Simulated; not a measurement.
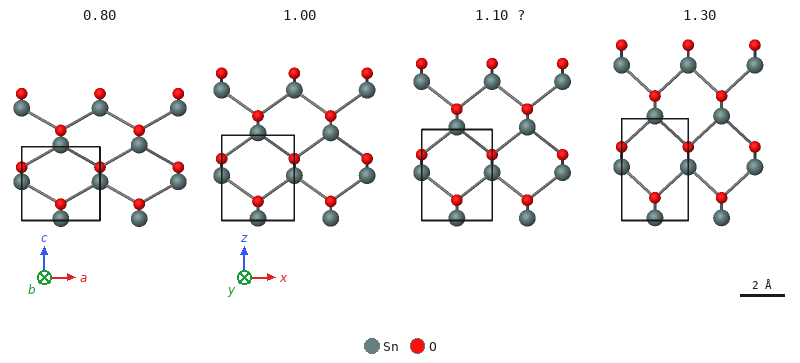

A scan of a crystal of SnO (Pmn2_1): the ratio of the cell's length along z to its lengths across, counted as 1 for the reference, is changed at fixed volume (a c/a path), with the atoms kept at their fractional coordinates. x, y and z are the Cartesian axes of the input. Style: ball-and-stick. Shown: the cell of the calculation, repeated 2 × 2 × 2 with one cell outlined, along the b axis.

Method: DFT PBEsol, scalar-relativistic, plane waves, PAW. Settings: plane-wave cutoff 420 eV; k-point mesh 10 × 6 × 8; occupations gaussian; smearing width 0.05 eV; no spin polarisation. Energies (free energies at the smearing named) are counted from the relaxed crystal.

| axial ratio over its reference value | E − E(ref) (meV/atom) |
| --- | --- |
| 0.80 | 63.4 |
| 0.85 | 31.0 |
| 0.92 | 7.5 |
| 0.96 | 1.7 |
| 1.00 | 0.0 |
| 1.05 | 2.8 |
| 1.10 | ? |
| 1.20 | 37.6 |
| 1.30 | 79.8 |

Fill in the missing row.

A straight line between the two neighbours gives 14.4 meV/atom. A cubic through the four nearest rows (1.00, 1.05, 1.20, 1.30) gives, with Lagrange weights, (−0.3333)(0.0) + (1.0667)(2.8) + (0.3333)(37.6) + (−0.0667)(79.8) = 10.2 meV/atom. The calculation gives 10.2 meV/atom, so the cubic is right to the digits shown and the straight line 4.2 meV/atom too high, as the curve bends upwards here.

The whole profile:

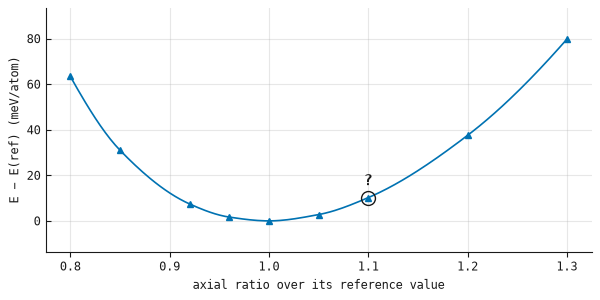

Timing: 9 of the runs behind this (PBEsol single point; inputs of 4 atoms) took 13 to 15 s of wall time each (median 13 s), on one thread (processor not recorded). The program was a development build.
